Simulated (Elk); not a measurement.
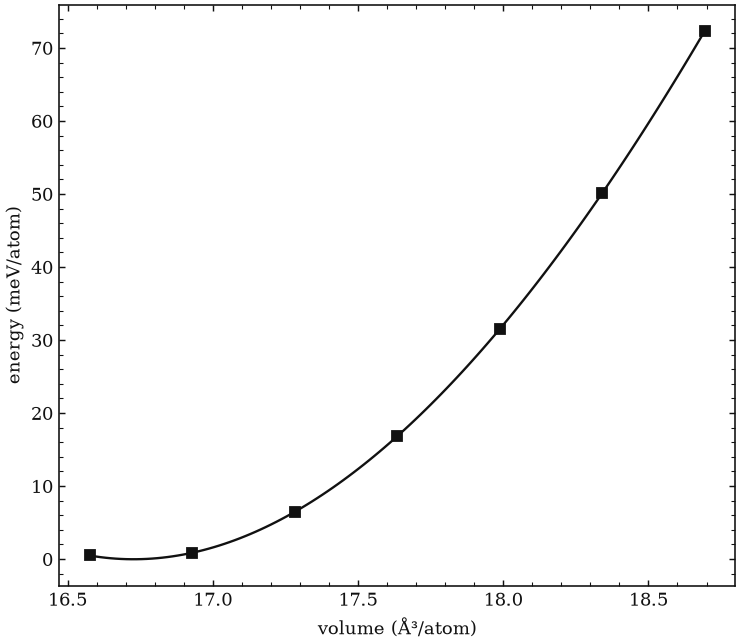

The picture above shows the energy against volume.

Computed with Elk 11.2.3 (patched build): all-electron LAPW DFT, no spin polarisation; energies at scaled volumes of the given cell, shape and fractions fixed, counted from the fit's minimum, third-order Birch-Murnaghan fit. Level: PBEsol.

### For which of these solids was it computed?
A. RbBr, Fm-3m (No. 225)
B. Ti, P6_3/mmc (No. 194)
C. PbO₂, Fm-3m (No. 225)

B, Ti: energy from 0.50 meV/atom to 72.29 meV/atom, V0 16.73 Å³/atom, B0 118 GPa. The others give: PbO₂, energy from 0.01 meV/atom to 53.20 meV/atom, V0 12.63 Å³/atom, B0 154 GPa; RbBr, energy from 0.04 meV/atom to 6.38 meV/atom, V0 40.08 Å³/atom, B0 13.9 GPa.

For PbO₂, limits of the calculation: spin-orbit coupling left out, heavy elements.

For Ti, limits of the calculation: the atomic fractions, and in a volume scan the shape, are frozen while scaling, which makes layered, chain and framework solids too stiff.

Cost: 3 timed runs behind this (PBEsol equation of state; inputs of 2 to 3 atoms) needed 4.4 to 6.7 min of wall time each, on 2 to 4 threads of various AMD EPYC, Arm Neoverse and Intel Xeon processors. Launch command of the longest: `OMP_NUM_THREADS=2 elk`. The hosts were shared with other jobs, which can slow a run.
